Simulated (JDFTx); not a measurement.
## A series of single points on I

System: I (1 atom in the cell).
Method: Kohn-Sham DFT of a periodic cell, PBE, PseudoDojo-SR-PBE-0.5-standard, no spin polarisation (JDFTx 1.7.0 (patched build)).

The 6 runs differ only in the geometry, by an even scaling of the cell at fixed fractional positions. The structure derives from a Materials Project entry.

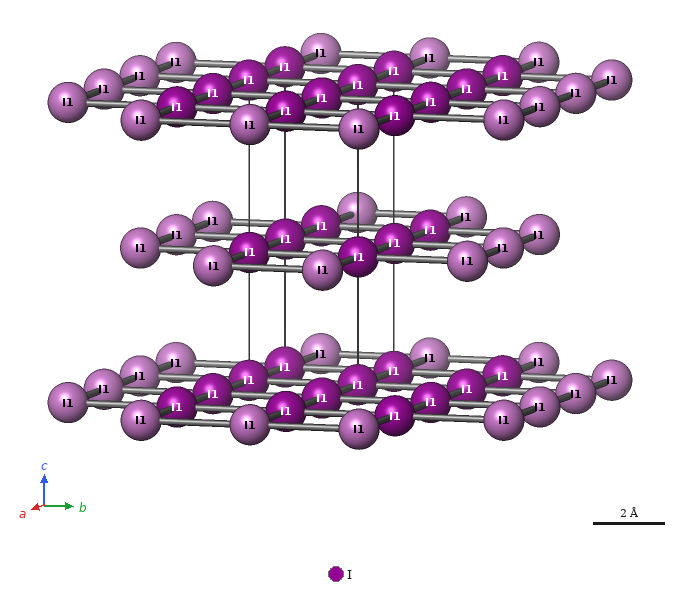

Figure 1. The structure of run 4 (ball-and-stick view of the cell 2 times as large as that of the calculation, set on its symmetry axes, repeated 3 × 2 × 1, seen slightly off an axis; neighbours outside the cell are drawn fainter; atoms are numbered from 1 in the order of the input).

## Input of run 4
```
lattice \
   -3.0565488586     3.0565488586     3.0565488586 \
    3.0565488586    -3.0565488586     3.0565488586 \
    8.0593190941     8.0593190941    -8.0593190941
coords-type Lattice
ion I      0.0000000000     0.0000000000     0.0000000000 1

ion-species pseudo/I.upf
elec-cutoff 35
elec-ex-corr gga-PBE
kpoint-folding 11 11 11
elec-smearing Fermi 0.0018374661
elec-n-bands 9
electronic-SCF nIterations 100 energyDiffThreshold 1e-09
electronic-minimize nIterations 30 energyDiffThreshold 1e-7
forces-output-coords Cartesian

dump-name run.$VAR
dump End Ecomponents EigStats BandEigs Kpoints Forces Stress ElecDensity Dtot KEdensity
```

Command:
```bash
jdftx -c 1 -i I.in -o I.out
```

Run 2 differs from it as follows:
```diff
-   -3.0565488586     3.0565488586     3.0565488586 \
-    3.0565488586    -3.0565488586     3.0565488586 \
-    8.0593190941     8.0593190941    -8.0593190941
+   -3.0152390805     3.0152390805     3.0152390805 \
+    3.0152390805    -3.0152390805     3.0152390805 \
+    7.9503960243     7.9503960243    -7.9503960243
```

## Results, with one run withheld

```tsv
run	volume per atom (Å³)	free energy per atom, from the lowest run given (meV)	pressure (GPa)
1	41.952	14.30	1.73
2	42.845	?	?
3	43.737	1.75	0.55
4	44.630	0.00	0.06
5	45.522	0.81	−0.37
6	46.415	3.87	−0.75
```

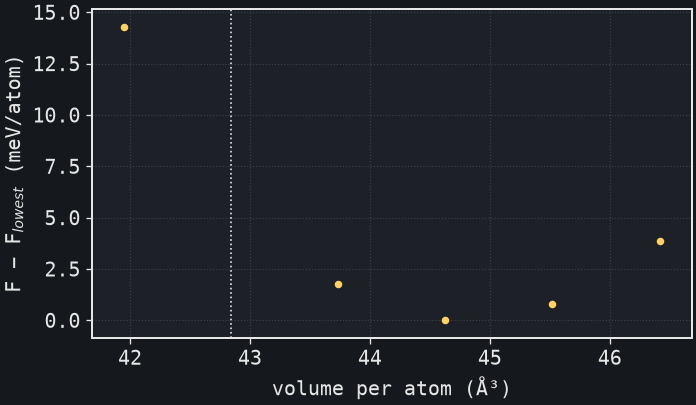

Figure 2. Free energy per atom of the runs given; the dotted line marks run 2.

What should run 2 give?

A cubic polynomial in V^(−2/3) (the Birch–Murnaghan form), fitted to the 5 runs given, misses them by under 0.01 meV per atom. With x = V^(−2/3) − 0.07974 Å⁻², it reads F = 0.18224 + 985.3 x + 1.1361e+06 x² + 8.8549e+06 x³ (meV per atom). At run 2 it gives 6.38 meV per atom, and the run itself gives 6.39. The slope of the fit gives a pressure −dF/dV of 1.11 GPa there, and the run prints 1.10 GPa. The fit has its minimum at 44.777 Å³ per atom, where V d²F/dV² gives 22.5 GPa. Cell shape and fractional positions are held, so this is the stiffness under even scaling; the relaxed bulk modulus wasn't computed and can be far lower in a crystal of layers, chains or molecules like this one.

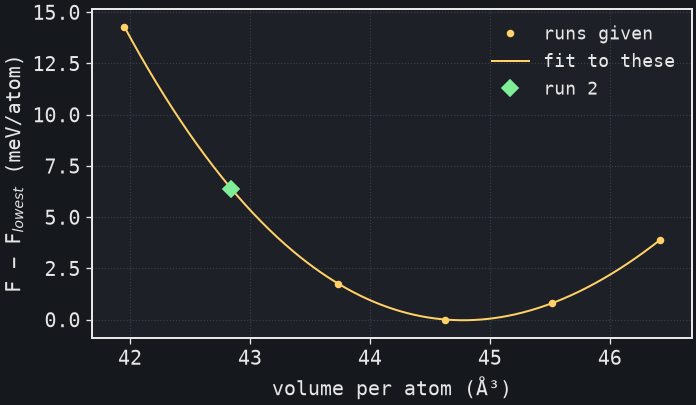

Figure 3. The fit and the withheld run.

## Some lines of the output (run 2)
```
[...]
unit cell volume = 289.129
     Etot =      -11.6201245990099018
        F =      -11.6203412809959694
	HOMO-LUMO gap: +0.001117
	Optical gap  : +0.002081 at state 109 ( [ +0.272727 +0.454545 -0.363636 ] spin 0 )
```

Notes: The cell holds an odd number of electrons but the run has no spin polarisation.

Timing: 6 timed runs behind this (PBE equation of state) needed 3.6 to 6.8 min of wall time each (median 5.8 min), on one thread of Intel Xeon Platinum 8375C (Ice Lake). The hosts were shared, so the times are rough.
